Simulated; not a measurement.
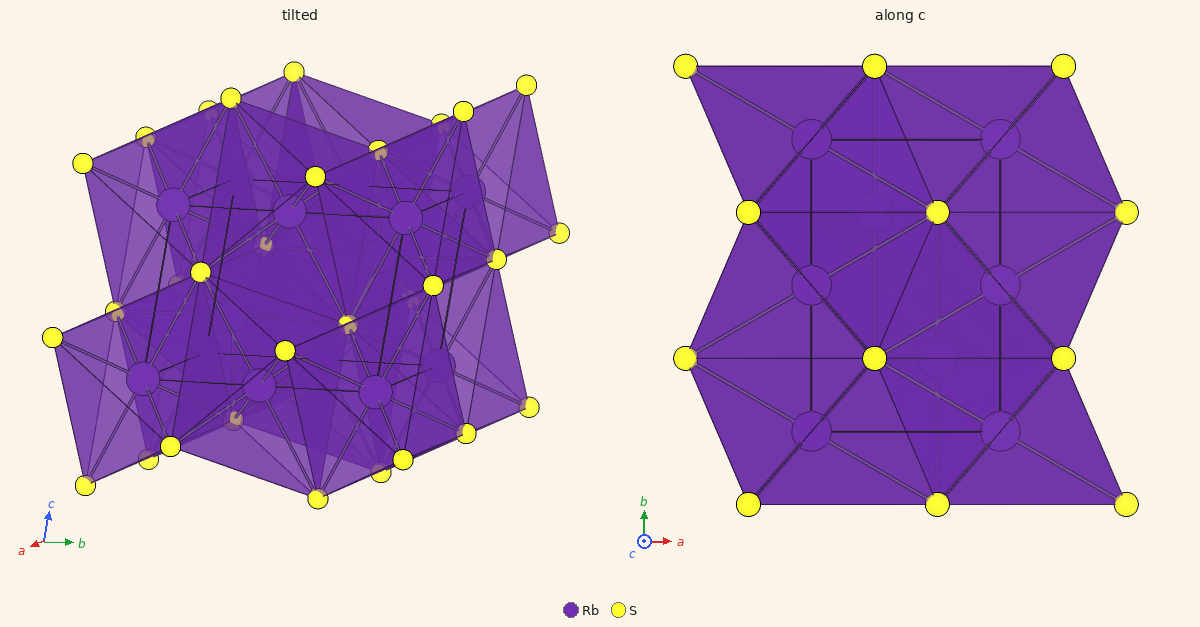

A polyhedral rendering, viewed slightly off an axis and along the c axis. The conventional unit cell is drawn as a box. Some atoms of the next cells are drawn as well.

Rb$_{2}$S, space group P2_1/m (No. 11), a = 5.425 Å, b = 7.402 Å, c = 5.533 Å, α = 90.00°, β = 118.07°, γ = 90.00°. The cell started as a structure as deposited in the Crystallography Open Database. The cell was then strained or its atoms displaced on purpose. A calculation with the program used it as input.

This one geometry was computed with an electronic-structure code (DFT, plane waves, PAW) at three levels of theory: HSE06, r2SCAN and PBE. It was relaxed with r2SCAN and then strained.

> How does the band gap change with the level of theory?

PBE: a gap of 2.04 eV, direct; r2SCAN: a gap of 2.65 eV, direct; HSE06: a gap of 2.99 eV, direct.

> Collect the results in a table.

| level | cutoff (eV) | k-mesh of the run's cell | gap (eV) | pressure (GPa) |
| --- | --- | --- | --- | --- |
| HSE06 | 420 | 6×6×2 | 2.99 | 0.3 |
| r2SCAN | 500 | 6×6×4 | 2.65 | 0.1 |
| PBE | 420 | 6×6×4 | 2.04 | 0.8 |

Gaps are taken on the k-mesh or band path of each run.

Wall-clock times with 6 atoms in the input: PBE single point, 5.8 s; r2SCAN single point, 11 s; HSE06 single point, 2.9 min. They ran on 4 threads of Arm Neoverse V2. Each time covers all that its run computed. The hosts were shared, so the times are rough. The program was a development build.
